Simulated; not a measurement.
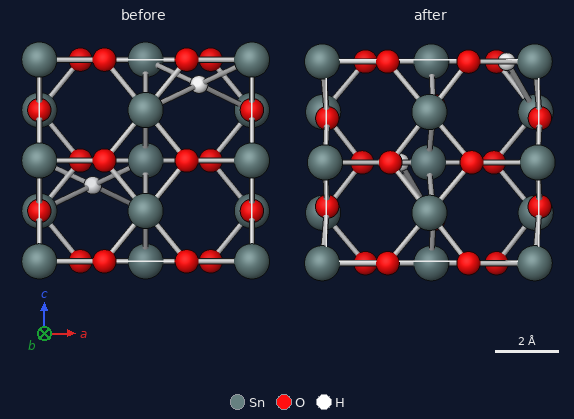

The structure of a defect cell of composition Sn4HO8 (cell charge −1) before (left) and after (right) a relaxation, at one scale.

The picture is a ball-and-stick view of the larger cell on standard axes (2 times the calculation's cell), seen along the b axis.

Case: H interstitial, charge -1, atoms relaxed.

Computed with DFT PBE, scalar-relativistic, plane waves, PAW.

Input
```yaml
crystal:
  lattice:
    - [0.0, 4.8271903452, -3.2381522545]
    - [0.0, -4.8271903452, -3.2381522545]
    - [-4.8271903452, 0.0, 3.2381522545]
  atoms:
    - { symbol: Sn, position: [0.25, 0.75, 0.5] }
    - { symbol: Sn, position: [0.75, 0.25, 0.5] }
    - { symbol: Sn, position: [0.0, 0.0, 0.0] }
    - { symbol: Sn, position: [0.5, 0.5, 0.0] }
    - { symbol: O, position: [0.5565765234, 0.75, 0.8065765234] }
    - { symbol: O, position: [0.0565765234, 0.25, 0.8065765234] }
    - { symbol: O, position: [0.9434234766, 0.75, 0.1934234766] }
    - { symbol: O, position: [0.4434234766, 0.25, 0.1934234766] }
    - { symbol: O, position: [0.5, 0.1934234766, 0.6934234766] }
    - { symbol: O, position: [0.0, 0.6934234766, 0.6934234766] }
    - { symbol: O, position: [0.5, 0.8065765234, 0.3065765234] }
    - { symbol: O, position: [0.0, 0.3065765234, 0.3065765234] }
    - { symbol: H, position: [0.1278295346, 0.6283918509, 0.0024493322] }
total_charge: -1
basis:
  ecutwfc: 420
  xc_grid: 2
kpoints:
  mp_grid: { grid: [3, 3, 3], shift: [0.0, 0.0, 0.0] }
hamiltonian:
  xc: pbe
scf:
  occupations: { method: gaussian, width: 0.02 }
output:
  forces: true
  stress: false
  eigenvalues: true
  write_density: true
  write_potential: true
  elf: true
  volumetric_format: npy
relax:
  adjacent_minimum: "off"
  f_tol: 0.02
  max_steps: 60
```

Launched with:
```bash
dft run input.yaml --threads 4 --pin off --max-ram 10240MiB --backend cpu --events-out ev --progress --plain --runs-dir out
```

What changed between the two?

Answer. Over 15 accepted moves (16 points after the start) the energy falls by 1.004 eV per cell of the calculation. Largest force component: 0.45 eV/Å at the start, 0.01 eV/Å at the end. 1 step only repeated the SCF at the same geometry. H13 moves most: 0.99 Å along [1 0 1]. By element the largest moves are H 0.99 Å, O 0.26 Å, Sn 0.23 Å. The cell doesn't change. Among the contacts that change: Sn2–H13 2.561 → 3.431 Å, Sn3–H13 2.539 → 1.749 Å, Sn4–H13 2.544 → 2.917 Å, Sn3–O5 2.089 → 2.192 Å. Bond angles that change, for instance: O8–Sn2–O11 90.0° → 104.9°, O5–Sn3–O8 180.0° → 165.3°, O7–Sn3–O8 101.6° → 116.0°. Cost: 110 s on 4 threads of Arm Neoverse V1 (shared host), peak memory 0.59 GiB.

Limits of the set-up: the periodic images lie only 5.8 Å apart, so the values are limited by the cell's size; the cell is charged, on a uniform background, and energies carry no finite-size correction.
